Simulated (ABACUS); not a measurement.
**GeAs: 7 runs along one coordinate**

System: GeAs (I4mm, 2 atoms in the cell).
Method: Kohn-Sham DFT of a periodic cell, PBE, PseudoDojo NC SR 0.4.1 PBE standard, no spin polarisation (ABACUS 3.10.1).

The 7 runs differ only in the geometry, by an even scaling of the cell at fixed fractional positions. The structure derives from a Materials Project entry.

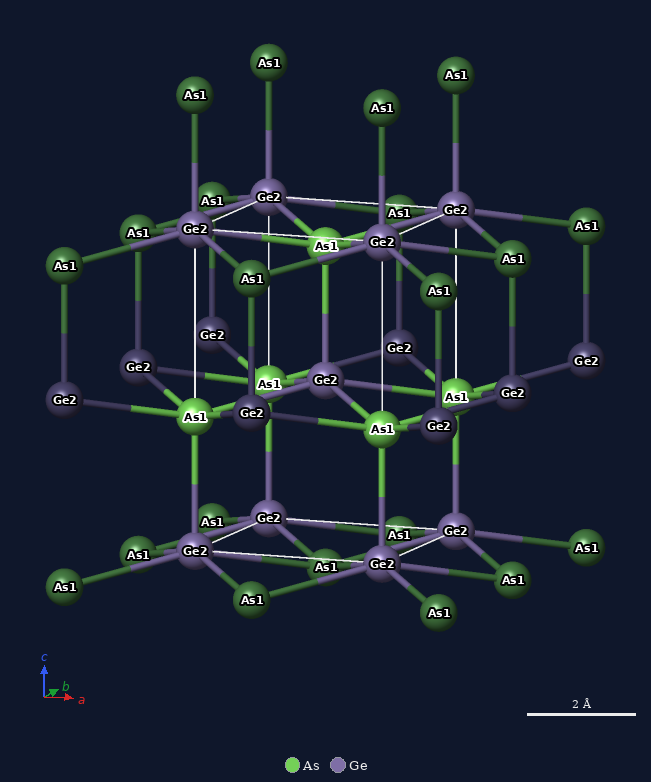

Figure 1. The structure of run 4 (ball-and-stick view of the cell 2 times as large as that of the calculation, set on its symmetry axes, seen slightly off an axis; neighbours outside the cell are drawn fainter; atoms are numbered from 1 in the order of the input).

### Input of run 4
```
INPUT_PARAMETERS
suffix              GeAs
calculation         scf
basis_type          pw
pseudo_dir          ./
symmetry            1
dft_functional      pbe
ecutwfc             84
pseudo_rcut         10
nspin               1
nbands              19
ks_solver           dav
smearing_method     fd
smearing_sigma      0.00367493
scf_thr             1e-08
scf_nmax            100
mixing_type         broyden
mixing_beta         0.7
cal_force           1
cal_stress          1
kpar                4
```

### File STRU of run 4
```
ATOMIC_SPECIES
As 74.9216 As.upf
Ge 72.6300 Ge.upf

LATTICE_CONSTANT
1.8897261246

LATTICE_VECTORS
-1.8665950000 1.8665950000 3.0290370000
1.8665950000 -1.8665950000 3.0290370000
1.8665950000 1.8665950000 -3.0290370000

ATOMIC_POSITIONS
Direct

As
0.0
1
0.4159460000 0.4159460000 0.0000000000 1 1 1

Ge
0.0
1
0.9980540000 0.9980540000 0.0000000000 1 1 1
```

### File KPT of run 4
```
K_POINTS
0
Gamma
10 10 10 0 0 0
```

Command:
```bash
OMP_NUM_THREADS=1 mpirun -np 4 abacus > log
```

Run 5 differs from it as follows:
```diff
--1.8665950000 1.8665950000 3.0290370000
-1.8665950000 -1.8665950000 3.0290370000
-1.8665950000 1.8665950000 -3.0290370000
+-1.8789569166 1.8789569166 3.0490974323
+1.8789569166 -1.8789569166 3.0490974323
+1.8789569166 1.8789569166 -3.0490974323
```

### Results, with one run withheld

| run | volume per atom (Å³) | free energy per atom, from the lowest run given (meV) | pressure (GPa) |
| --- | --- | --- | --- |
| 1 | 19.841 | 17.81 | 4.83 |
| 2 | 20.263 | 7.49 | 3.00 |
| 3 | 20.685 | 1.72 | 1.38 |
| 4 | 21.107 | 0.00 | −0.07 |
| 5 | 21.530 | ? | ? |
| 6 | 21.952 | 7.05 | −2.54 |
| 7 | 22.374 | 15.09 | −3.57 |

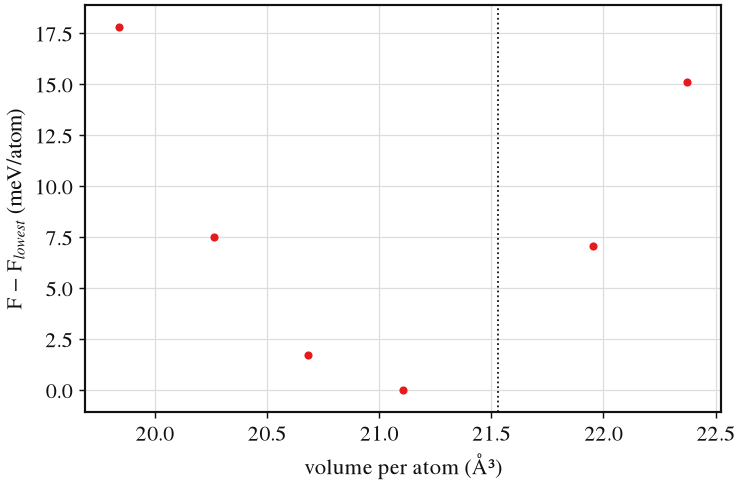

Figure 2. Free energy per atom of the runs given; the dotted line marks run 5.

Fit the runs given and predict run 5.

A cubic polynomial in V^(−2/3) (the Birch–Murnaghan form), fitted to the 6 runs given, misses them by under 0.01 meV per atom. With x = V^(−2/3) − 0.13135 Å⁻², it reads F = 0.06374 + 406.08 x + 5.9658e+05 x² + 1.4313e+06 x³ (meV per atom). At run 5 it gives 1.91 meV per atom, and the run itself gives 1.91. The slope of the fit gives a pressure −dF/dV of −1.36 GPa there, and the run prints −1.37 GPa. The fit has its minimum at 21.089 Å³ per atom, where V d²F/dV² gives 69 GPa. Cell shape and fractional positions are held, so this is the stiffness under even scaling; the relaxed bulk modulus wasn't computed.

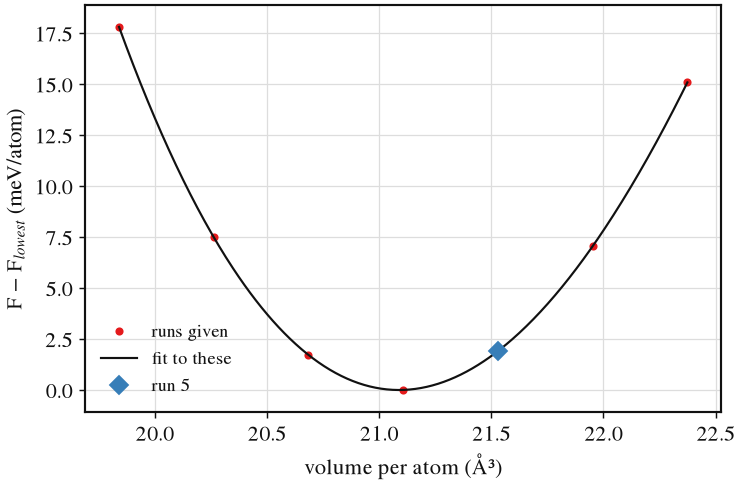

Figure 3. The fit and the withheld run.

### Some lines of the output (run 5)
```
[...]
                          Volume (Bohr^3) = 290.577
                             Volume (A^3) = 43.059
 E_Fermi        0.7536263970         10.2536131620
 E_Fermi        0.7567970560         10.2967521907
 E_Fermi        0.7571681484         10.3018011629
 E_Fermi        0.7581744275         10.3154922915
 E_Fermi        0.7583066792         10.3172916686
 E_Fermi        0.7583136595         10.3173866398
 E_KS(sigma->0) -390.7679361607      -5316.6705274859
 E_Fermi        0.7583124683         10.3173704327
 final etot is -5316.6742531 eV
 EFERMI = 10.317370433 eV
 TOTAL-PRESSURE: -13.744969 KBAR
 !FINAL_ETOT_IS -5316.6742531291010891 eV
```

Run times: 7 timed runs behind this (PBE equation of state; inputs of 2 atoms) needed 19 to 25 s of wall time each (median 22 s), on 4 MPI ranks of Intel Xeon 6975P-C (Granite Rapids). The hosts were shared with other jobs.
